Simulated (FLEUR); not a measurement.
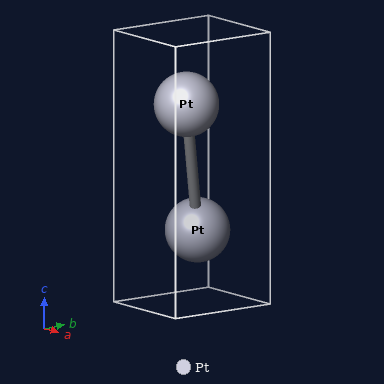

System: Pt, space group P6_3/mmc (No. 194). The picture shows the conventional cell.

Structure:
```yaml
crystal:
  lattice:
    - [2.76067, 0.00000, 0.00000]
    - [-1.38033, 2.39081, 0.00000]
    - [0.00000, 0.00000, 4.79213]
  atoms:
    - { symbol: Pt, position: [0.33333, 0.66667, 0.25000] }
    - { symbol: Pt, position: [0.66667, 0.33333, 0.75000] }
```

Calculation (FLEUR MaX-R8.1 (later development tree)): all-electron LAPW DFT, no spin polarisation; energies at scaled volumes of the given cell, shape and fractions fixed, counted from the fit's minimum, third-order Birch-Murnaghan fit. Level: LDA.

k mesh 11×11×6; occupations Fermi–Dirac; smearing width 0.05 eV; potentials all electron; program settings basis FLAPW, kmax 4.19 1/bohr.

Describe the result: the energy against volume. The volume takes the values 14.87, 15.18, 15.81, 16.45, 16.76 Å³/atom.

A third-order Birch–Murnaghan fit gives V0 = 14.87 Å³/atom, B0 = 301 GPa and B′ = 5.3. The energy rises from 0 meV/atom at volume 14.87 Å³/atom to 175 meV/atom at 16.76 Å³/atom.

```
volume (Å³/atom)  energy (meV/atom)
           14.87                  0
           15.18                  6
           15.81                 49
           16.45                126
           16.76                175
```

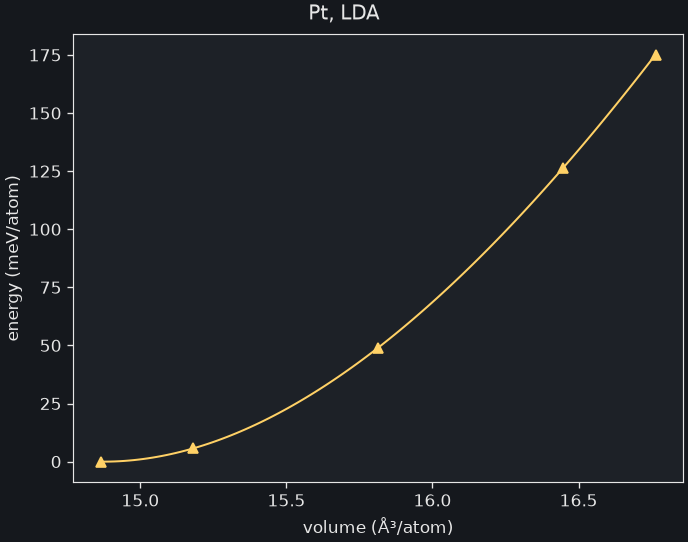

Limits of the calculation: the fit and the printed pressures may not fully agree, or the minimum may lie near the end of the range; spin-orbit coupling left out, heavy elements; the atomic fractions, and in a volume scan the shape, are frozen while scaling, which makes layered, chain and framework solids too stiff.
